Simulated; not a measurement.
Cd₂SeS (space group P3m1, No. 156): the input geometry of an electronic-structure calculation (not necessarily at equilibrium).

Space group P3m1 (No. 156). a = 4.298 Å, b = 4.298 Å, c = 7.008 Å, α = 90.00°, β = 90.00°, γ = 120.00°
```csv
atom,site,symmetry,x,y,z
Cd,1a,3m.,0.0000,0.0000,0.4902
Cd,1b,3m.,0.3333,0.6667,0.0096
Se,1b,3m.,0.3333,0.6667,0.6257
S,1a,3m.,0.0000,0.0000,0.1224
```

Bonds are taken as Cd–S below 2.9 Å and Cd–Se below 3 Å. Atoms with one bond or none are removed and atoms with two bonds are replaced by edges, until no such atom is left.

What net does this leave?

The result is a uninodal 4-connected, three-periodic net: Cd, Se and S are 4-connected nodes. It is the lon net, known from lonsdaleite, wurtzite and tridymite. It is a single net, without interpenetration.

```tsv
node	links	point symbol	coordination sequence
Cd, Se and S	4	6^6	4 12 25 44 67 96
```

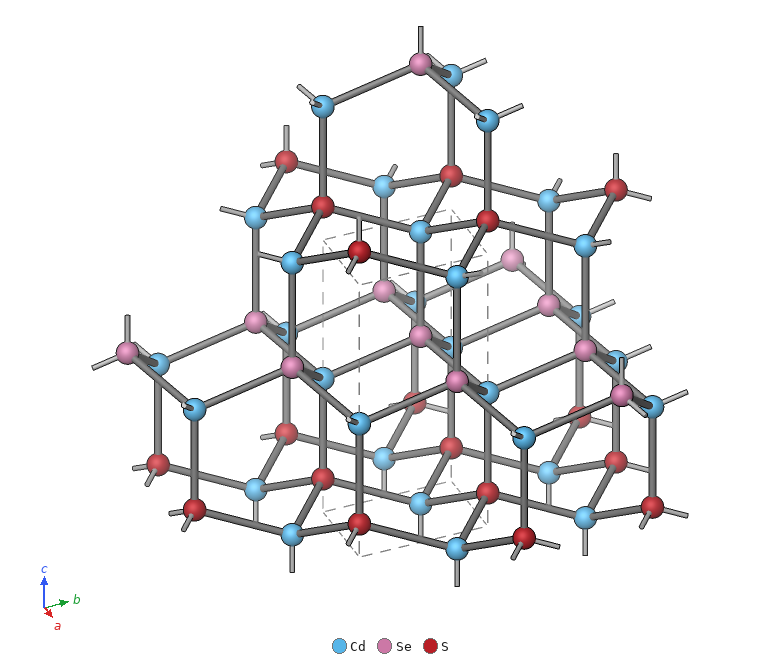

Nodes are coloured by element. Short stubs are edges that leave the cut-out.

Run time: the LDA single point behind this (4 atoms in its input) needed 22 s (wall time) on one thread (processor not recorded). Command: `dft run input.yaml --threads 1 --pin off --max-ram 1228MiB --backend cpu --events-out ev --progress --plain --runs-dir out`. The program was a development build.
